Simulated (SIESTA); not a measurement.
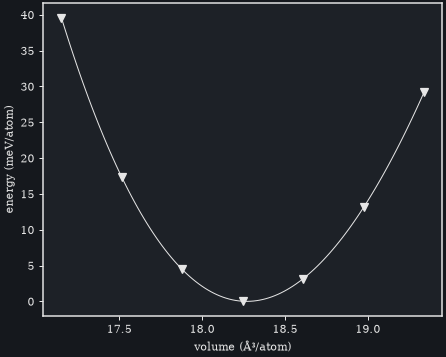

Plotted: energy against volume for WS₂, space group P6_3/mmc (No. 194).

Structure:
```xyz
6
Lattice="3.1800 0.0000 0.0000 -1.5900 2.7540 0.0000 0.0000 0.0000 12.5000" Properties=species:S:1:pos:R:3 pbc="T T T"
W     1.5900    0.9180    9.3750
W     0.0000    1.8360    3.1250
S     1.5900    0.9180    4.6875
S     0.0000    1.8360   10.9375
S     1.5900    0.9180    1.5625
S     0.0000    1.8360    7.8125
```

How it was computed, with SIESTA 5.4.2: DFT in numerical atomic orbitals with pseudopotentials, no spin polarisation; energies at scaled volumes of the given cell, shape and fractions fixed, counted from the fit's minimum, third-order Birch-Murnaghan fit. Level: PBEsol.

| setting | value |
| --- | --- |
| k mesh | 8×8×2 |
| occupations | Fermi–Dirac |
| smearing width | 0.05 eV |
| potentials | PseudoDojo 0.4 standard, converted to PSML, two zetas on semicore shells |
| program settings | basis DZP, mesh cutoff 800 Ry |

This calculation gives: equilibrium volume 18.27 Å³/atom and bulk modulus 165 GPa.

Now the level changes from PBEsol to LDA. How do these quantities change?

The equilibrium volume falls from 18.27 to 17.91 Å³/atom (−2.0 %) and the bulk modulus rises from 165 to 174 GPa (+5.5 %).

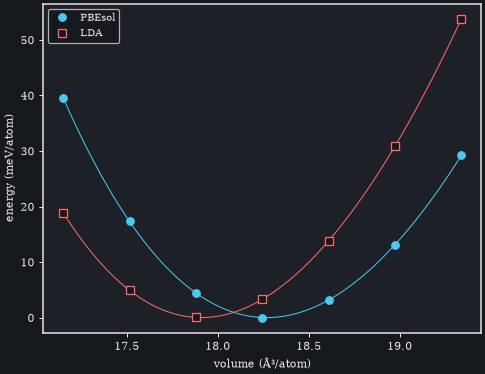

The two results together.

For both, limits of the calculation: mulliken charges of long orbitals; short basis over semicore shells; the atomic fractions, and in a volume scan the shape, are frozen while scaling, which makes layered, chain and framework solids too stiff.

V0 and the bulk modulus come from third-order Birch–Murnaghan fits.

Wall times with 6 atoms in the input: PBEsol single point (7 runs), 81 to 88 s each; LDA single point (7 runs), 3.1 to 3.5 min each; PBEsol equation of state, 9.9 min; LDA equation of state, 23 min. They ran on one thread of Arm Neoverse V1 or Intel Xeon at 2.5 GHz (Skylake/Cascade Lake). This isn't a like-for-like benchmark. The hosts were shared, so the times are rough.
